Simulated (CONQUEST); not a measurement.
**Molecular dynamics of ZnSe (part 3 of 4)**

Continued. System: ZnSe (4 atoms in the cell). Method: Kohn-Sham DFT of a periodic cell, PBEsol, PseudoDojo NC PBEsol, no spin polarisation (CONQUEST 1.3); 5×5×4 k-mesh, fermi-dirac of 0.05 eV. The structure derives from an entry of the Crystallography Open Database.

Geometry of the input (Å; fractional positions):
```
4.0076  0.0000  0.0000
0.0000  4.0076  0.0000
0.0000  0.0000  5.6676
Se 0.0170  0.5004  0.2314
Se 0.5170  0.0004  0.7314
Zn 0.4959  0.5007  0.5024
Zn 0.9959  0.0007  0.0024
```

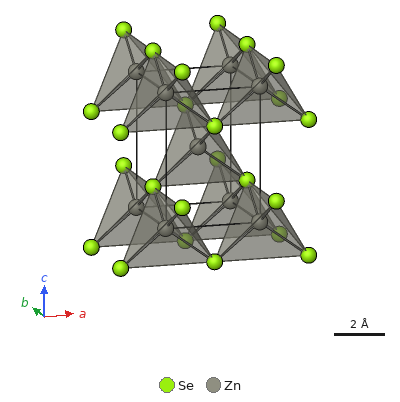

Fig. 1: The starting structure (polyhedral view of the cell of the calculation, seen slightly off an axis; polyhedra are completed across the faces of the cell).

**The program's output, continued**
```
      force: Maximum force :        0.01854289(Ha/a0) on atom         3 in x direction
      force: Force Residual:        0.01599912 Ha/a0
      force: Total stress:         -0.04017596    -3.51678609    -1.91342144 GPa
      force: Average pressure:      1.82346116 GPa

      get_E_and_F: Change in energy during last step of electronic optimisation: -0.66009E+03
    integrate_pt: second call

    MD step:     12 KE:         0.01498531 Ha IntEnergy:        -660.08465182 Ha TotalEnergy:        -660.06966651 Ha
    Ionic temperature       :    788.67590794 K
    Maximum force:               0.01854289 Ha/a0
    Force Residual:              0.01599912 Ha/a0
    Energy change:               0.00038745 Ha
    Conserved quantity H'   :   -660.07582708 Ha
    Components of conserved quantity
    Kinetic energy          :      0.01498531 Ha
    Potential energy        :   -660.08465182 Ha
    SVR energy              :     -0.00788385 Ha

      Simulation cell dimensions:     7.5733 a0 x     7.5733 a0 x    10.7102 a0

      Atomic coordinates (a0)
         Atom         X         Y         Z  Species
            1    0.3031    3.7936    2.4620        1
            2    3.8494    7.5400    7.8825        1
            3    3.6515    3.8269    5.3756        2
            4    7.5152    0.0080   10.7017        2
    get_T_and_KE: KE:     0.016709 Ha
    get_T_and_KE: T:    879.368844 K
    get_P_and_stress:  P:     2.356969 GPa
    get_P_and_stress: PV:     0.000000 Ha
    write_md_data: starting

    md_run: iteration    13
    integrate_pt: first call
    update_pos_and_box: starting

    Screened ion int: energy:    -545.021019317172 Ha

      PulayMixSC: Starting Pulay mixing, A_up =  0.200 A_dn =  0.200
      PulayMixSC: Spin non-polarised calculation.
          Harris-Foulkes Energy            :      -660.084219270741528 Ha
      PulayMixSC: Pulay iteration     1 residual:              0.11119E-04
          Harris-Foulkes Energy            :      -660.084217689067600 Ha
      PulayMixSC: Pulay iteration     2 residual:              0.73612E-05
      PulayMixSC: Reached SCF tolerance of  0.73612E-05 after      2 iterations
      | Number of electrons      =        72.000009
      |* Harris-Foulkes energy   =      -660.084217689067600 Ha
      |* DFT total energy        =      -660.084216482191778 Ha

      force: Maximum force :        0.02017063(Ha/a0) on atom         1 in x direction
      force: Force Residual:        0.01681142 Ha/a0
      force: Total stress:         -0.23782256    -3.43124604    -2.04858303 GPa
      force: Average pressure:      1.90588388 GPa

      get_E_and_F: Change in energy during last step of electronic optimisation:  0.15817E-05
    integrate_pt: second call

    MD step:     13 KE:         0.01631751 Ha IntEnergy:        -660.08421769 Ha TotalEnergy:        -660.06790018 Ha
    Ionic temperature       :    858.78960473 K
    Maximum force:               0.02017063 Ha/a0
    Force Residual:              0.01681142 Ha/a0
    Energy change:               0.00043413 Ha
    Conserved quantity H'   :   -660.07578403 Ha
    Components of conserved quantity
    Kinetic energy          :      0.01631751 Ha
    Potential energy        :   -660.08421769 Ha
    SVR energy              :     -0.00777875 Ha

      Simulation cell dimensions:     7.5733 a0 x     7.5733 a0 x    10.7102 a0

      Atomic coordinates (a0)
         Atom         X         Y         Z  Species
            1    0.3182    3.7940    2.4613        1
            2    3.8429    7.5371    7.8879        1
            3    3.6432    3.8297    5.3743        2
            4    7.5132    0.0083   10.6975        2
    get_T_and_KE: KE:     0.016212 Ha
    get_T_and_KE: T:    853.255090 K
    get_P_and_stress:  P:     2.423548 GPa
    get_P_and_stress: PV:     0.000000 Ha
    write_md_data: starting

    md_run: iteration    14
    integrate_pt: first call
    update_pos_and_box: starting

    Screened ion int: energy:    -545.018132712624 Ha

      PulayMixSC: Starting Pulay mixing, A_up =  0.200 A_dn =  0.200
      PulayMixSC: Spin non-polarised calculation.
          Harris-Foulkes Energy            :      -660.083761249539634 Ha
      PulayMixSC: Pulay iteration     1 residual:              0.10524E-04
          Harris-Foulkes Energy            :      -660.083760414247081 Ha
      PulayMixSC: Pulay iteration     2 residual:              0.74734E-05
      PulayMixSC: Reached SCF tolerance of  0.74734E-05 after      2 iterations
      | Number of electrons      =        72.000009
      |* Harris-Foulkes energy   =      -660.083760414247081 Ha
      |* DFT total energy        =      -660.083759592815795 Ha

      force: Maximum force :        0.02096167(Ha/a0) on atom         1 in x direction
      force: Force Residual:        0.01717060 Ha/a0
      force: Total stress:         -0.36855171    -3.31947372    -2.13063500 GPa
      force: Average pressure:      1.93955348 GPa

      get_E_and_F: Change in energy during last step of electronic optimisation:  0.83529E-06
    integrate_pt: second call

    MD step:     14 KE:         0.01579031 Ha IntEnergy:        -660.08376041 Ha TotalEnergy:        -660.06797011 Ha
    Ionic temperature       :    831.04285042 K
    Maximum force:               0.02096167 Ha/a0
    Force Residual:              0.01717060 Ha/a0
    Energy change:               0.00045727 Ha
    Conserved quantity H'   :   -660.07574886 Ha
    Components of conserved quantity
    Kinetic energy          :      0.01579031 Ha
    Potential energy        :   -660.08376041 Ha
    SVR energy              :     -0.00536253 Ha

      Simulation cell dimensions:     7.5733 a0 x     7.5733 a0 x    10.7102 a0

      Atomic coordinates (a0)
         Atom         X         Y         Z  Species
            1    0.3330    3.7945    2.4606        1
            2    3.8363    7.5342    7.8933        1
            3    3.6352    3.8324    5.3729        2
            4    7.5113    0.0086   10.6932        2
    get_T_and_KE: KE:     0.013374 Ha
    get_T_and_KE: T:    703.875228 K
    get_P_and_stress:  P:     2.366590 GPa
    get_P_and_stress: PV:     0.000000 Ha
    write_md_data: starting

    md_run: iteration    15
    integrate_pt: first call
    update_pos_and_box: starting

    Screened ion int: energy:    -545.015361390374 Ha

      PulayMixSC: Starting Pulay mixing, A_up =  0.200 A_dn =  0.200
      PulayMixSC: Spin non-polarised calculation.
          Harris-Foulkes Energy            :      -660.083319542909294 Ha
      PulayMixSC: Pulay iteration     1 residual:              0.93299E-05
      PulayMixSC: reached SCF residual of  0.93299E-05 after      1 iterations
      | Number of electrons      =        72.000000
      |* Harris-Foulkes energy   =      -660.083319542909294 Ha
      |* DFT total energy        =      -660.083316629570163 Ha

      force: Maximum force :        0.02207259(Ha/a0) on atom         1 in x direction
      force: Force Residual:        0.01784910 Ha/a0
      force: Total stress:         -0.50485137    -3.23367092    -2.22897855 GPa
      force: Average pressure:      1.98916695 GPa

      get_E_and_F: Change in energy during last step of electronic optimisation: -0.66008E+03
    integrate_pt: second call

    MD step:     15 KE:         0.01297215 Ha IntEnergy:        -660.08331954 Ha TotalEnergy:        -660.07034739 Ha
    Ionic temperature       :    682.72339135 K
    Maximum force:               0.02207259 Ha/a0
    Force Residual:              0.01784910 Ha/a0
    Energy change:               0.00044087 Ha
    Conserved quantity H'   :   -660.07570992 Ha
    Components of conserved quantity
    Kinetic energy          :      0.01297215 Ha
    Potential energy        :   -660.08331954 Ha
    SVR energy              :     -0.00547877 Ha

      Simulation cell dimensions:     7.5733 a0 x     7.5733 a0 x    10.7102 a0

      Atomic coordinates (a0)
         Atom         X         Y         Z  Species
            1    0.3464    3.7949    2.4600        1
            2    3.8302    7.5316    7.8984        1
            3    3.6281    3.8347    5.3716        2
            4    7.5097    0.0088   10.6891        2
    get_T_and_KE: KE:     0.013088 Ha
    get_T_and_KE: T:    688.838337 K
    get_P_and_stress:  P:     2.407081 GPa
    get_P_and_stress: PV:     0.000000 Ha
    write_md_data: starting

    md_run: iteration    16
    integrate_pt: first call
    update_pos_and_box: starting

    Screened ion int: energy:    -545.012488493043 Ha

      PulayMixSC: Starting Pulay mixing, A_up =  0.200 A_dn =  0.200
      PulayMixSC: Spin non-polarised calculation.
          Harris-Foulkes Energy            :      -660.082858300842872 Ha
      PulayMixSC: Pulay iteration     1 residual:              0.10758E-04
          Harris-Foulkes Energy            :      -660.082856790518235 Ha
      PulayMixSC: Pulay iteration     2 residual:              0.68500E-05
      PulayMixSC: Reached SCF tolerance of  0.68500E-05 after      2 iterations
      | Number of electrons      =        72.000008
      |* Harris-Foulkes energy   =      -660.082856790518235 Ha
      |* DFT total energy        =      -660.082855698281264 Ha

      force: Maximum force :        0.02447981(Ha/a0) on atom         1 in x direction
      force: Force Residual:        0.01863218 Ha/a0
      force: Total stress:         -0.68831313    -3.15185647    -2.36802964 GPa
      force: Average pressure:      2.06939975 GPa

      get_E_and_F: Change in energy during last step of electronic optimisation:  0.15103E-05
    integrate_pt: second call

    MD step:     16 KE:         0.01265880 Ha IntEnergy:        -660.08285679 Ha TotalEnergy:        -660.07019799 Ha
    Ionic temperature       :    666.23177712 K
    Maximum force:               0.02447981 Ha/a0
    Force Residual:              0.01863218 Ha/a0
    Energy change:               0.00046275 Ha
    Conserved quantity H'   :   -660.07567676 Ha
    Components of conserved quantity
    Kinetic energy          :      0.01265880 Ha
    Potential energy        :   -660.08285679 Ha
    SVR energy              :     -0.00578867 Ha

      Simulation cell dimensions:     7.5733 a0 x     7.5733 a0 x    10.7102 a0

      Atomic coordinates (a0)
         Atom         X         Y         Z  Species
            1    0.3596    3.7953    2.4594        1
            2    3.8240    7.5291    7.9037        1
            3    3.6213    3.8370    5.3702        2
            4    7.5081    0.0091   10.6849        2
    get_T_and_KE: KE:     0.012969 Ha
    get_T_and_KE: T:    682.539577 K
    get_P_and_stress:  P:     2.483492 GPa
    get_P_and_stress: PV:     0.000000 Ha
    write_md_data: starting

    md_run: iteration    17
    integrate_pt: first call
    update_pos_and_box: starting

    Screened ion int: energy:    -545.009502566122 Ha

      PulayMixSC: Starting Pulay mixing, A_up =  0.200 A_dn =  0.200
      PulayMixSC: Spin non-polarised calculation.
          Harris-Foulkes Energy            :      -660.082373466277431 Ha
      PulayMixSC: Pulay iteration     1 residual:              0.11348E-04
          Harris-Foulkes Energy            :      -660.082371487675800 Ha
      PulayMixSC: Pulay iteration     2 residual:              0.70520E-05
      PulayMixSC: Reached SCF tolerance of  0.70520E-05 after      2 iterations
      | Number of electrons      =        72.000008
      |* Harris-Foulkes energy   =      -660.082371487675800 Ha
      |* DFT total energy        =      -660.082369999834100 Ha

      force: Maximum force :        0.02565239(Ha/a0) on atom         1 in x direction
      force: Force Residual:        0.01937642 Ha/a0
      force: Total stress:         -0.83593074    -3.05438241    -2.47649011 GPa
      force: Average pressure:      2.12226775 GPa

      get_E_and_F: Change in energy during last step of electronic optimisation:  0.19786E-05
    integrate_pt: second call

    MD step:     17 KE:         0.01251010 Ha IntEnergy:        -660.08237149 Ha TotalEnergy:        -660.06986139 Ha
    Ionic temperature       :    658.40575128 K
    Maximum force:               0.02565239 Ha/a0
    Force Residual:              0.01937642 Ha/a0
    Energy change:               0.00048530 Ha
    Conserved quantity H'   :   -660.07565006 Ha
    Components of conserved quantity
    Kinetic energy          :      0.01251010 Ha
    Potential energy        :   -660.08237149 Ha
    SVR energy              :     -0.00578425 Ha

      Simulation cell dimensions:     7.5733 a0 x     7.5733 a0 x    10.7102 a0

      Atomic coordinates (a0)
         Atom         X         Y         Z  Species
            1    0.3726    3.7957    2.4588        1
            2    3.8177    7.5267    7.9090        1
            3    3.6147    3.8392    5.3688        2
            4    7.5065    0.0093   10.6806        2
    get_T_and_KE: KE:     0.012506 Ha
    get_T_and_KE: T:    658.170865 K
    get_P_and_stress:  P:     2.521576 GPa
    get_P_and_stress: PV:     0.000000 Ha
    write_md_data: starting

    md_run: iteration    18
    integrate_pt: first call
    update_pos_and_box: starting

    Screened ion int: energy:    -545.006454020096 Ha

      PulayMixSC: Starting Pulay mixing, A_up =  0.200 A_dn =  0.200
      PulayMixSC: Spin non-polarised calculation.
          Harris-Foulkes Energy            :      -660.081870046152062 Ha
      PulayMixSC: Pulay iteration     1 residual:              0.91693E-05
      PulayMixSC: reached SCF residual of  0.91693E-05 after      1 iterations
      | Number of electrons      =        72.000000
      |* Harris-Foulkes energy   =      -660.081870046152062 Ha
      |* DFT total energy        =      -660.081867679985862 Ha

      force: Maximum force :        0.02649485(Ha/a0) on atom         1 in x direction
      force: Force Residual:        0.01992065 Ha/a0
      force: Total stress:         -0.96685369    -2.96362148    -2.57592830 GPa
      force: Average pressure:      2.16880116 GPa

      get_E_and_F: Change in energy during last step of electronic optimisation: -0.66008E+03
    integrate_pt: second call

    MD step:     18 KE:         0.01203665 Ha IntEnergy:        -660.08187005 Ha TotalEnergy:        -660.06983340 Ha
    Ionic temperature       :    633.48792230 K
    Maximum force:               0.02649485 Ha/a0
    Force Residual:              0.01992065 Ha/a0
    Energy change:               0.00050144 Ha
    Conserved quantity H'   :   -660.07561765 Ha
    Components of conserved quantity
    Kinetic energy          :      0.01203665 Ha
    Potential energy        :   -660.08187005 Ha
    SVR energy              :     -0.00530804 Ha

      Simulation cell dimensions:     7.5733 a0 x     7.5733 a0 x    10.7102 a0

      Atomic coordinates (a0)
         Atom         X         Y         Z  Species
            1    0.3853    3.7961    2.4583        1
            2    3.8114    7.5243    7.9144        1
            3    3.6085    3.8412    5.3674        2
            4    7.5051    0.0096   10.6761        2
    get_T_and_KE: KE:     0.011560 Ha
    get_T_and_KE: T:    608.422698 K
    get_P_and_stress:  P:     2.537927 GPa
    get_P_and_stress: PV:     0.000000 Ha
    write_md_data: starting

    md_run: iteration    19
    integrate_pt: first call
    update_pos_and_box: starting

    Screened ion int: energy:    -545.003423751600 Ha

      PulayMixSC: Starting Pulay mixing, A_up =  0.200 A_dn =  0.200
      PulayMixSC: Spin non-polarised calculation.
          Harris-Foulkes Energy            :      -660.081367744331942 Ha
      PulayMixSC: Pulay iteration     1 residual:              0.11648E-04
          Harris-Foulkes Energy            :      -660.081365054927232 Ha
      PulayMixSC: Pulay iteration     2 residual:              0.66400E-05
      PulayMixSC: Reached SCF tolerance of  0.66400E-05 after      2 iterations
      | Number of electrons      =        72.000008
      |* Harris-Foulkes energy   =      -660.081365054927232 Ha
      |* DFT total energy        =      -660.081363261976776 Ha

      force: Maximum force :        0.02912521(Ha/a0) on atom         1 in x direction
      force: Force Residual:        0.02124513 Ha/a0
      force: Total stress:         -1.14907702    -2.86352377    -2.71863208 GPa
      force: Average pressure:      2.24374429 GPa

      get_E_and_F: Change in energy during last step of electronic optimisation:  0.26894E-05
    integrate_pt: second call

    MD step:     19 KE:         0.01108309 Ha IntEnergy:        -660.08136505 Ha TotalEnergy:        -660.07028197 Ha
    Ionic temperature       :    583.30235733 K
    Maximum force:               0.02912521 Ha/a0
    Force Residual:              0.02124513 Ha/a0
    Energy change:               0.00050499 Ha
    Conserved quantity H'   :   -660.07559000 Ha
    Components of conserved quantity
    Kinetic energy          :      0.01108309 Ha
    Potential energy        :   -660.08136505 Ha
    SVR energy              :     -0.00490550 Ha

      Simulation cell dimensions:     7.5733 a0 x     7.5733 a0 x    10.7102 a0

      Atomic coordinates (a0)
         Atom         X         Y         Z  Species
            1    0.3974    3.7964    2.4578        1
            2    3.8052    7.5222    7.9198        1
            3    3.6027    3.8432    5.3660        2
            4    7.5037    0.0098   10.6717        2
    get_T_and_KE: KE:     0.010681 Ha
    get_T_and_KE: T:    562.114540 K
    get_P_and_stress:  P:     2.584776 GPa
    get_P_and_stress: PV:     0.000000 Ha
    write_md_data: starting

    md_run: iteration    20
    integrate_pt: first call
    update_pos_and_box: starting

    Screened ion int: energy:    -545.000436778384 Ha
```

Time and hardware: the PBEsol dynamics run behind this took 6.4 min of wall time on one thread of AMD EPYC 7R43 (Zen 3). Command: `Conquest`. The host was shared with other jobs, which can slow a run.
